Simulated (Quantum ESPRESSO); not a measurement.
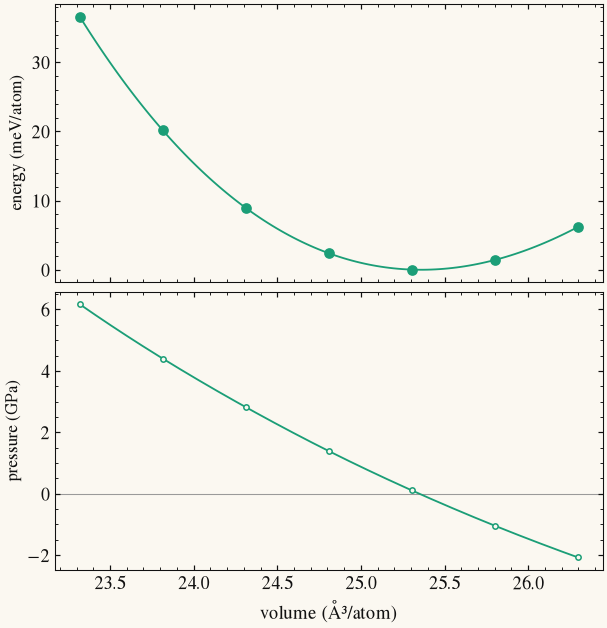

Plotted: energy and pressure against volume for CdS, space group F-43m (No. 216).

Cell as given: a = 4.125 Å, b = 4.125 Å, c = 4.125 Å, α = 60.00°, β = 60.00°, γ = 60.00°; 2 atoms.

How it was computed, with Quantum ESPRESSO 7.5: plane-wave DFT, no spin polarisation; energies at scaled volumes of the given cell, shape and fractions fixed, counted from the fit's minimum, third-order Birch-Murnaghan fit. Level: r2SCAN.

- k mesh: 6×6×6
- occupations: Fermi–Dirac
- smearing width: 0.05 eV
- potentials: SG15 PBE 1.2
- wave cutoff: 952.4 eV
- density cutoff: 3810 eV

The numbers behind the figure:

| volume (Å³/atom) | energy (meV/atom) | pressure (GPa) |
| --- | --- | --- |
| 23.32 | 36.57 | 6.17 |
| 23.82 | 20.16 | 4.40 |
| 24.31 | 8.95 | 2.82 |
| 24.81 | 2.39 | 1.39 |
| 25.30 | 0.02 | 0.11 |
| 25.80 | 1.41 | −1.04 |
| 26.30 | 6.17 | −2.07 |

Limits of the calculation: potentials made for another functional.

The r2SCAN equation of state behind this (2 atoms in its input) needed 24 min on 2 MPI ranks of Arm Neoverse V2. Launch command: `OMP_NUM_THREADS=1 mpirun -n 2 pw.x -nk 2 -in pw.in > pw.out`. The host was shared, so the time is rough.
